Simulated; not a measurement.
# Geometry relaxation, with input and output: Ga₁₆As₁₅O (part 1 of 4)

System: Ga₁₆As₁₅O (defect cell, 32 atoms in the cell).
Method: DFT PBEsol, scalar-relativistic, plane waves, PAW, spin-polarised.

The structure derives from a Materials Project entry. It belongs to a series of runs on one base structure; here: O_As, charge +0, atoms relaxed at the host's cell.

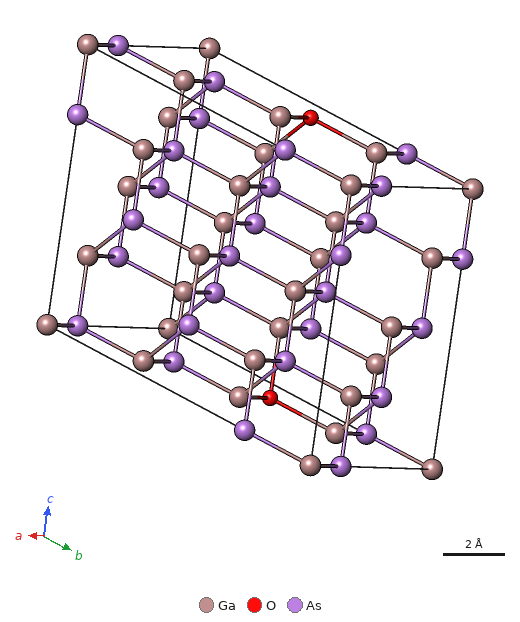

Figure 1. The structure as given in the input (ball-and-stick view of the cell of the calculation, seen at an oblique angle). An atom can appear more than once, as a periodic image. Near neighbours in the periodic cell (some may lie outside the picture): Ga has 3 As at 2.45 Å and 1 O at 2.45 Å; Ga has 4 As at 2.45 Å; O has 4 Ga at 2.45 Å; As has 4 Ga at 2.45 Å.

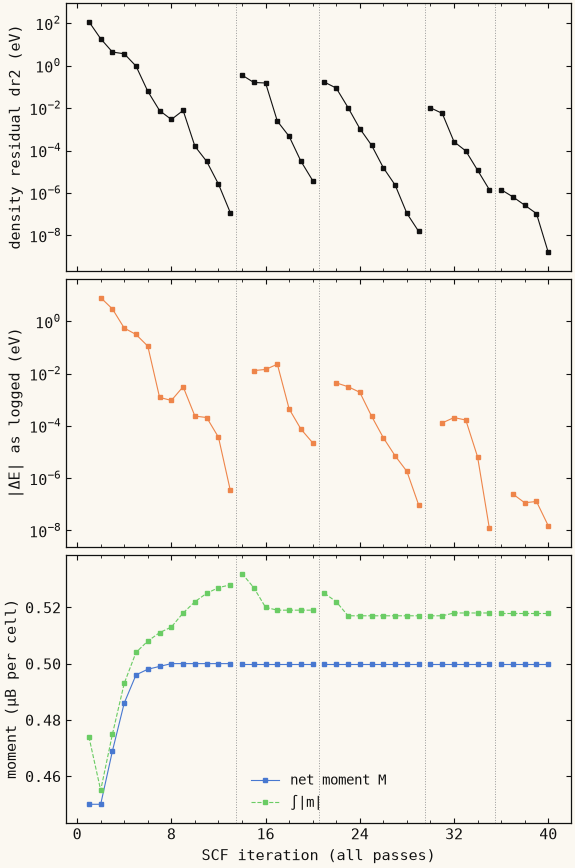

Figure 2. Convergence of the self-consistent field: density residual dr2, size of the energy change and magnetic moment against the SCF iteration. The dotted lines part the SCF passes of the relaxation: geometry steps, rejected trials and re-solves on a re-selected basis. The 5 passes take 5 to 13 iterations each, 40 in all. The net moment stays at 0.5 μB per cell.

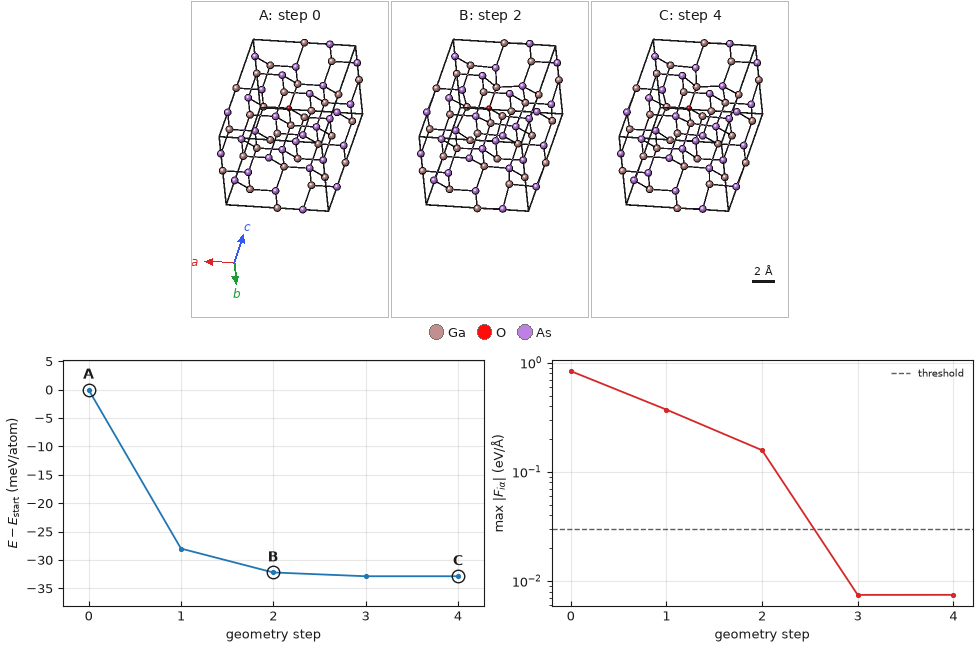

Figure 3. Frames of the relaxation (ball-and-stick view of the cell of the calculation (origin shifted), seen at an oblique angle) above the curves, on which the letters mark them (the first geometry is step 0 here and step 1 in the log).

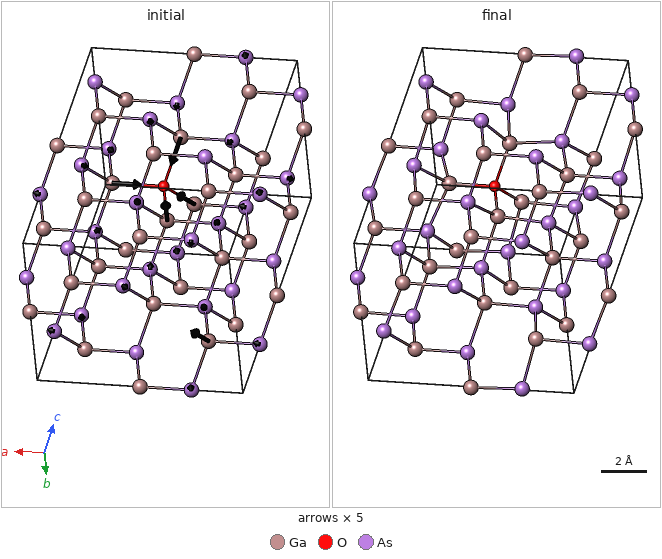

Figure 4. Before (left) and after (right) the relaxation, at one scale (ball-and-stick view of the cell of the calculation (origin shifted), seen at an oblique angle). The black arrows give the displacements, magnified 5 times. The energy falls by 32.9 meV per atom in 4 geometry steps. The largest force component goes from 0.84 to 0.0075 eV/Å. The largest moves, 0.30 Å, are those of Ga1, Ga10, Ga12 and Ga16. Largest moves by element: Ga 0.30 Å, As 0.07 Å. O stays in place. The cell stays as it was. Among the contacts that change: Ga10–O17 2.450 → 2.154 Å, Ga10–As18 2.450 → 2.502 Å, Ga11–As18 2.450 → 2.484 Å. Among the angles that change: As27–Ga12–As28 109.5° → 103.6°, Ga7–As27–Ga12 109.5° → 115.2°, O17–Ga12–As27 109.5° → 114.9°. (Atoms are counted from 1 in the order of the input.)

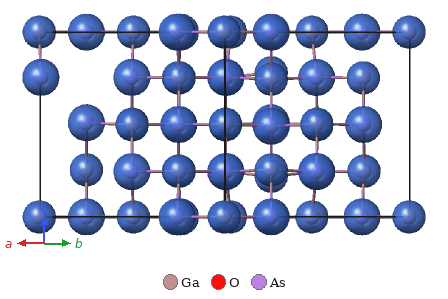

Figure 5. Isosurface of the valence pseudo-density at 1 e/Å³ (blue), seen along [110]. Sticks mark near contacts. The outline is the calculation cell. At this value the density breaks into separate islands; it holds about 70 % of the electrons treated as valence (semicore included). It is pinched off along the Ga–O (2.15 Å), Ga–As (2.45 Å) and Ga–As (2.50 Å) contacts. On the grid the lowest density along these lines, outside the cores, is 0.45 e/Å³ (Ga–O, 2.15 Å), 0.45 e/Å³ (Ga–As, 2.45 Å) and 0.44 e/Å³ (Ga–As, 2.50 Å). In a PAW calculation such maps are meaningful between the atoms, not at the nuclei.

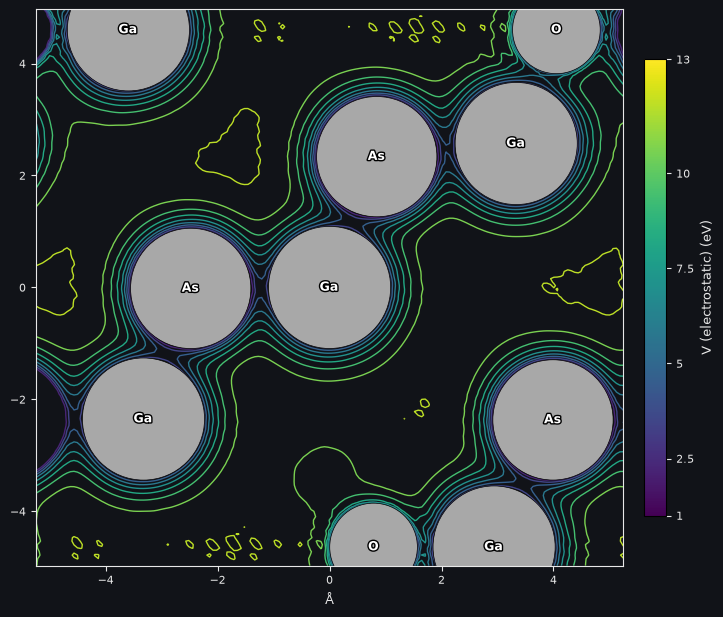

Figure 6. Electrostatic potential energy of an electron on the (011̄) plane of the calculation cell. Grey discs, where drawn, cover atomic cores. Outside the cores the potential energy rises away from the atoms and is highest about 2.4 Å from the nearest atoms; outside the discs it spans about 11 eV, and its zero is arbitrary.

The input and output of the run follow.

Input:
```yaml
crystal:
  lattice:
    - [5.6578590329, 5.6578590329, -5.6578590329]
    - [-5.6578590329, -5.6578590329, -5.6578590329]
    - [-5.6578590329, 5.6578590329, 5.6578590329]
  atoms:
    - { symbol: Ga, position: [0.25, 0.5, 0.25], spin: 0.2 }
    - { symbol: Ga, position: [0.5, 0.25, 0.25] }
    - { symbol: Ga, position: [0.75, 0.0, 0.25] }
    - { symbol: Ga, position: [0.75, 0.5, 0.75] }
    - { symbol: Ga, position: [0.0, 0.5, 0.5] }
    - { symbol: Ga, position: [0.25, 0.25, 0.5] }
    - { symbol: Ga, position: [0.5, 0.0, 0.5] }
    - { symbol: Ga, position: [0.75, 0.75, 0.5] }
    - { symbol: Ga, position: [1.0, 0.75, 0.25] }
    - { symbol: Ga, position: [0.5, 0.5, 0.0], spin: 0.2 }
    - { symbol: Ga, position: [0.75, 0.25, 0.0] }
    - { symbol: Ga, position: [0.0, 0.25, 0.75], spin: 0.2 }
    - { symbol: Ga, position: [0.25, 1.0, 0.75] }
    - { symbol: Ga, position: [0.5, 0.75, 0.75] }
    - { symbol: Ga, position: [0.0, 0.0, 0.0] }
    - { symbol: Ga, position: [0.25, 0.75, 0.0], spin: 0.2 }
    - { symbol: O, position: [0.25, 0.5, 0.0], spin: 0.2 }
    - { symbol: As, position: [0.5, 0.25, 0.0] }
    - { symbol: As, position: [0.75, 0.0, 0.0] }
    - { symbol: As, position: [0.75, 0.5, 0.5] }
    - { symbol: As, position: [0.0, 0.5, 0.25] }
    - { symbol: As, position: [0.25, 0.25, 0.25] }
    - { symbol: As, position: [0.5, 0.0, 0.25] }
    - { symbol: As, position: [0.75, 0.75, 0.25] }
    - { symbol: As, position: [0.0, 0.75, 0.0] }
    - { symbol: As, position: [0.5, 0.5, 0.75] }
    - { symbol: As, position: [0.75, 0.25, 0.75] }
    - { symbol: As, position: [0.0, 0.25, 0.5] }
    - { symbol: As, position: [0.25, 0.0, 0.5] }
    - { symbol: As, position: [0.5, 0.75, 0.5] }
    - { symbol: As, position: [0.0, 0.0, 0.75] }
    - { symbol: As, position: [0.25, 0.75, 0.75] }
  host:
    lattice:
      - [0.0, 2.8289295164, 2.8289295164]
      - [2.8289295164, 0.0, 2.8289295164]
      - [2.8289295164, 2.8289295164, 0.0]
    atoms:
      - { symbol: Ga, position: [0.0, 0.0, 0.0] }
      - { symbol: As, position: [0.25, 0.25, 0.25] }
basis:
  ecutwfc: 420
  xc_grid: 2
kpoints:
  mp_grid: { grid: [2, 2, 2], shift: [0.5, 0.5, 0.5] }
hamiltonian:
  xc: pbesol
scf:
  occupations: { method: gaussian, width: 0.02 }
  lower_state_search: "off"
output:
  forces: true
  stress: false
  eigenvalues: true
  populations: true
  charged_corrections:
    defect_position: [0.25, 0.5, 0.0]
    epsilon: [[16.1865, 0.0, 0.0], [0.0, 16.1865, 0.0], [0.0, 0.0, 16.1865]]
  write_density: true
  write_potential: true
  elf: true
  volumetric_format: npy
magnetization:
  spin_polarized: true
relax:
  adjacent_minimum: "off"
  f_tol: 0.03
  max_steps: 40
```

Launched with:
```bash
dft run input.yaml --threads 8 --pin off --max-ram 16384MiB --backend cpu --events-out ev --progress --plain --runs-dir out
```

Output:
```
Engine: dft, aarch64-unknown-linux-gnu
Pseudopotentials: kind: paw
Pseudopotential: Ga, paw, valence charge 13, recommended cutoff 420 eV (normal), Ga.paw
Pseudopotential: O, paw, valence charge 6, recommended cutoff 420 eV (normal), O.paw
Pseudopotential: As, paw, valence charge 15, recommended cutoff 420 eV (normal), As.paw
Functional definition: PBEsol
  exchange = pbesol_x
  correlation = pbesol_c
Crystal: 32 atoms, lattice volume = 724.463 Å³
Basis set: ecut = 420 eV, 14171 PW (Γ), exchange–correlation on 144×144×144 points (8 copies of the dense FFT grid, shifted against one another)
Bands: 264, of which v1, the nominal top of the filled ones, is band 220 counted from 1 (219 counted from 0)
Symmetry: 24 space group operations
Space group: I-43m (ITA 217), of the structure as read, at distance tolerance 9.0e-5 Å
Magnetic group: BNS 217.78 (UNI 1580), of the structure as read, at distance tolerance 9.0e-5 Å
k-points: 2 of 8 (time reversal used)
Non-local potential: Ga, projectors of the file, l = 0: 2, l = 1: 2, l = 2: 3, l = 3: 1
Non-local potential: O, projectors of the file, l = 0: 2, l = 1: 2, l = 2: 1
Non-local potential: As, projectors of the file, l = 0: 2, l = 1: 2, l = 2: 3, l = 3: 1
PAW form: soft (Blöchl's): semilocal exchange-correlation on the pseudo side does not see the compensation charge
PAW frozen core: Ga, regenerated for the run's functional, and the local potential with it (the file was generated under x = pbe(κ = 0.804, μ = 0.2195149727645171), c = pbe(β = 0.06672455060314922))
PAW frozen core: O, regenerated for the run's functional, and the local potential with it (the file was generated under x = pbe(κ = 0.804, μ = 0.2195149727645171), c = pbe(β = 0.06672455060314922))
PAW frozen core: As, regenerated for the run's functional, and the local potential with it (the file was generated under x = pbe(κ = 0.804, μ = 0.2195149727645171), c = pbe(β = 0.06672455060314922))
PAW one-centre angular grid: Ga, 590 points (default); XC on 64 Gauss nodes
PAW one-centre angular grid: O, 110 points (default); XC on 64 Gauss nodes
PAW one-centre angular grid: As, 590 points (default); XC on 64 Gauss nodes
Initial density: superposition of atomic densities (chi_scale 0.1, normalization cell, long waves kept (reshape's long-wave potential 0.55 eV rms))
Starting moments: Σ|m| = 1 μB on 5 of 32 sites
Initial wavefunctions: pseudopotential atomic-orbital guess
Functional: x = pbesol(κ = 0.804, μ = 0.12345679012345678), c = pbesol(β = 0.046)
SCF iter   1: F=—  HF=-132666.415091 eV  |F-HF|=—  |Δ(HF+E_count)|=         —  Δρ=4.58e-2 (↑4.58e-2 ↓4.43e-2)  dr2=1.18e2  dr2_m=3.24e-1  M=0.450 μB ∫|m|=0.474 μB  β_m=0.30  ethr=3.10e-3  ⟨swp⟩=6.0  Hψ=4078  notcnv=0
preconditioner: auto → Resta (q_TF=auto, 2.510 Å⁻¹)  ε∞=3.8  [insulator: Δε(μ)=0.031 eV  Ē_g=14.036 eV  σ=0.020 eV  W_gap=0.60  n_scr=200 (ndim 8)  ℏωp=23.5 eV  f_vac=0.004  D(μ)=23.94/eV (n_scr^D=176)  ε∞_Penn≈3.8]
spin=Collinear: Resta preconditioning applied to the charge; magnetization (m = ρ↑ − ρ↓) channel mixes plain (no charge-response kernel on spin).
SCF iter   2: F=—  HF=-132658.304557 eV  |F-HF|=—  |Δ(HF+E_count)|=    8.11e0  Δρ=2.76e-2 (↑2.47e-2 ↓2.76e-2)  dr2=1.85e1  dr2_m=1.76e-1  M=0.450 μB ∫|m|=0.455 μB  β_m=0.30  ethr=3.10e-3  ⟨swp⟩=4.0  Hψ=2466  notcnv=0  defer=138
SCF iter   3: F=—  HF=-132655.326942 eV  |F-HF|=—  |Δ(HF+E_count)|=    2.98e0  Δρ=1.35e-2 (↑1.18e-2 ↓1.35e-2)  dr2=4.36e0  dr2_m=8.64e-2  M=0.469 μB ∫|m|=0.475 μB  β_m=0.30  ethr=3.10e-3  ⟨swp⟩=2.5  Hψ=1822  notcnv=0  defer=144
SCF iter   4: F=—  HF=-132654.773240 eV  |F-HF|=—  |Δ(HF+E_count)|=   5.54e-1  Δρ=1.12e-2 (↑1.12e-2 ↓1.04e-2)  dr2=3.62e0  dr2_m=4.26e-2  M=0.486 μB ∫|m|=0.493 μB  β_m=0.30  ethr=9.94e-4  ⟨swp⟩=2.8  Hψ=1760  notcnv=0  defer=158
SCF iter   5: F=—  HF=-132654.457282 eV  |F-HF|=—  |Δ(HF+E_count)|=   3.16e-1  Δρ=5.62e-3 (↑4.68e-3 ↓5.62e-3)  dr2=9.51e-1  dr2_m=2.27e-2  M=0.496 μB ∫|m|=0.504 μB  β_m=0.30  ethr=8.25e-4  ⟨swp⟩=3.8  Hψ=1967  notcnv=0  defer=158
SCF iter   6: F=—  HF=-132654.344055 eV  |F-HF|=—  |Δ(HF+E_count)|=   1.13e-1  Δρ=2.41e-3 (↑2.41e-3 ↓1.62e-3)  dr2=6.17e-2  dr2_m=1.18e-2  M=0.498 μB ∫|m|=0.508 μB  β_m=0.30  ethr=2.17e-4  ⟨swp⟩=4.2  Hψ=1682  notcnv=0  defer=153
SCF iter   7: F=—  HF=-132654.342811 eV  |F-HF|=—  |Δ(HF+E_count)|=   1.24e-3  Δρ=1.17e-3 (↑9.74e-4 ↓1.17e-3)  dr2=7.63e-3  dr2_m=6.31e-3  M=0.499 μB ∫|m|=0.511 μB  β_m=0.30  ethr=1.41e-5  ⟨swp⟩=2.0  Hψ=1664  notcnv=0  defer=154
Mixer restart at iter 7: flushing history
spin-set hold released at iteration 7 (site moments contracting): the magnetisation degrees of freedom join the quasi-Newton model from the next iteration; the mixer history was flushed
SCF iter   8: F=—  HF=-132654.343754 eV  |F-HF|=—  |Δ(HF+E_count)|=   9.43e-4  Δρ=8.00e-4 (↑8.00e-4 ↓7.50e-4)  dr2=2.90e-3  dr2_m=3.42e-3  M=0.500 μB ∫|m|=0.513 μB  β_m=0.56  ethr=1.74e-6  ⟨swp⟩=2.0  Hψ=1478  notcnv=0  defer=154
SCF iter   9: F=—  HF=-132654.346923 eV  |F-HF|=—  |Δ(HF+E_count)|=   3.17e-3  Δρ=6.84e-4 (↑3.40e-4 ↓6.84e-4)  dr2=7.75e-3  dr2_m=5.02e-4  M=0.500 μB ∫|m|=0.518 μB  β_m=0.50  ethr=6.60e-7  ⟨swp⟩=2.2  Hψ=1588  notcnv=0  defer=154
SCF iter  10: F=—  HF=-132654.346686 eV  |F-HF|=—  |Δ(HF+E_count)|=   2.38e-4  Δρ=1.50e-4 (↑1.50e-4 ↓1.14e-4)  dr2=1.59e-4  dr2_m=9.12e-5  M=0.500 μB ∫|m|=0.522 μB  β_m=0.66  ethr=6.60e-7  ⟨swp⟩=2.0  Hψ=1497  notcnv=0  defer=154
SCF iter  11: F=—  HF=-132654.346895 eV  |F-HF|=—  |Δ(HF+E_count)|=   2.10e-4  Δρ=6.44e-5 (↑6.10e-5 ↓6.44e-5)  dr2=3.07e-5  dr2_m=2.15e-5  M=0.500 μB ∫|m|=0.525 μB  β_m=0.72  ethr=3.63e-8  ⟨swp⟩=2.0  Hψ=1521  notcnv=0  defer=154
iter 12 did not close the SCF: its close was put off for a magnetic moment that had not settled (scf_convergence_deferred on its scf_iter line)
SCF iter  12: F=-132654.346928 eV  HF=-132654.346932 eV  |F-HF|=4.15e-6  |Δ(HF+E_count)|=   3.69e-5  Δρ=1.94e-5 (↑1.94e-5 ↓1.44e-5)  dr2=2.62e-6  dr2_m=1.19e-6  M=0.500 μB ∫|m|=0.527 μB  β_m=0.69  ethr=5.13e-9  ⟨swp⟩=15.8  Hψ=10407  notcnv=0
SCF iter  13: F=-132654.346932 eV  HF=-132654.346932 eV  |F-HF|=1.35e-7  |Δ(HF+E_count)|=   3.53e-7  Δρ=4.11e-6 (↑4.11e-6 ↓3.63e-6)  dr2=1.20e-7  dr2_m=4.68e-8  M=0.500 μB ∫|m|=0.528 μB  ethr=5.97e-10  ⟨swp⟩=7.0  Hψ=6976  notcnv=0
SCF 1 converged in 13 iterations: F = -132654.346932 eV  dr2 = 1.20e-7
  greatest PAW one-centre occupation: 0.999 electrons in one spin orbital (limit 2), on the As atom at site 31 (counted from 0), in its partial waves of l = 2
relax step   1: F+E_penalty+E_count = -132654.34693158 eV  Δ(F+E_penalty+E_count) = +0.000e0 eV  max|allowed force component| = 8.377e-1 eV/Å  Δτ_max = 0.0000 Å  (13 SCF iters, dr2 threshold 2.25e-5 eV, accepted)
Initial density: handed on by an earlier stage of this run
Starting moments: Σ|m| = 1 μB on 5 of 32 sites; this step starts from the density that it was given
Initial wavefunctions: those handed on with the density
iter 1 solved again at ethr=8.14e-5 eV; its pass at ethr=3.10e-3 eV (dr2=3.57e-1 eV) is discarded
SCF iter   1: F=—  HF=-132655.263544 eV  |F-HF|=—  |Δ(HF+E_count)|=         —  Δρ=8.20e-3 (↑2.46e-3 ↓8.20e-3)  dr2=3.58e-1  dr2_m=1.16e-1  M=0.500 μB ∫|m|=0.532 μB  β_m=0.30  ethr=8.14e-5  ⟨swp⟩=1.0  Hψ=3435  notcnv=0  defer=154
preconditioner: auto → Resta (q_TF=auto, 2.510 Å⁻¹)  ε∞=3.7  [insulator: Δε(μ)=0.069 eV  Ē_g=14.367 eV  σ=0.020 eV  W_gap=0.67  n_scr=200 (ndim 8)  ℏωp=23.5 eV  f_vac=0.071  D(μ)=19.28/eV (n_scr^D=134)  ε∞_Penn≈3.7]
spin=Collinear: Resta preconditioning applied to the charge; magnetization (m = ρ↑ − ρ↓) channel mixes plain (no charge-response kernel on spin).
SCF iter   2: F=—  HF=-132655.250402 eV  |F-HF|=—  |Δ(HF+E_count)|=   1.31e-2  Δρ=5.75e-3 (↑1.97e-3 ↓5.75e-3)  dr2=1.61e-1  dr2_m=5.77e-2  M=0.500 μB ∫|m|=0.527 μB  β_m=0.60  ethr=8.14e-5  ⟨swp⟩=2.0  Hψ=1064  notcnv=0  defer=154
SCF iter   3: F=—  HF=-132655.264933 eV  |F-HF|=—  |Δ(HF+E_count)|=   1.45e-2  Δρ=2.19e-3 (↑1.98e-3 ↓2.19e-3)  dr2=1.52e-1  dr2_m=1.27e-3  M=0.500 μB ∫|m|=0.520 μB  β_m=0.48  ethr=3.68e-5  ⟨swp⟩=2.8  Hψ=1515  notcnv=0  defer=154
SCF iter   4: F=—  HF=-132655.241944 eV  |F-HF|=—  |Δ(HF+E_count)|=   2.30e-2  Δρ=3.39e-4 (↑2.69e-4 ↓3.39e-4)  dr2=2.41e-3  dr2_m=6.08e-5  M=0.500 μB ∫|m|=0.519 μB  β_m=0.65  ethr=3.45e-5  ⟨swp⟩=3.0  Hψ=1519  notcnv=0  defer=154
SCF iter   5: F=—  HF=-132655.242392 eV  |F-HF|=—  |Δ(HF+E_count)|=   4.48e-4  Δρ=1.66e-4 (↑1.26e-4 ↓1.66e-4)  dr2=4.67e-4  dr2_m=1.06e-5  M=0.500 μB ∫|m|=0.519 μB  β_m=0.61  ethr=5.49e-7  ⟨swp⟩=2.0  Hψ=1793  notcnv=0  defer=154
iter 6 did not close the SCF: its close was put off for a magnetic moment that had not settled (scf_convergence_deferred on its scf_iter line)
SCF iter   6: F=-132655.242337 eV  HF=-132655.242316 eV  |F-HF|=2.11e-5  |Δ(HF+E_count)|=   7.58e-5  Δρ=3.52e-5 (↑3.26e-5 ↓3.52e-5)  dr2=3.14e-5  dr2_m=1.11e-6  M=0.500 μB ∫|m|=0.519 μB  β_m=0.76  ethr=9.99e-9  ⟨swp⟩=13.5  Hψ=8899  notcnv=0
SCF iter   7: F=-132655.242341 eV  HF=-132655.242339 eV  |F-HF|=2.70e-6  |Δ(HF+E_count)|=   2.26e-5  Δρ=1.11e-5 (↑1.11e-5 ↓1.02e-5)  dr2=3.84e-6  dr2_m=2.71e-8  M=0.500 μB ∫|m|=0.519 μB  ethr=7.16e-9  ⟨swp⟩=7.2  Hψ=7417  notcnv=0
SCF 2 converged in 7 iterations: F = -132655.242341 eV  dr2 = 3.84e-6
[... from here on the iterations of each SCF are left out, up to the last one ...]
```

Run time: a run of the PBEsol relaxation behind this (32 atoms in its input) took 2.3 min (wall time) on 8 threads of Arm Neoverse V2, with a peak memory of 3.8 GiB. The machine was shared, so the time is rough. The program was a development build.
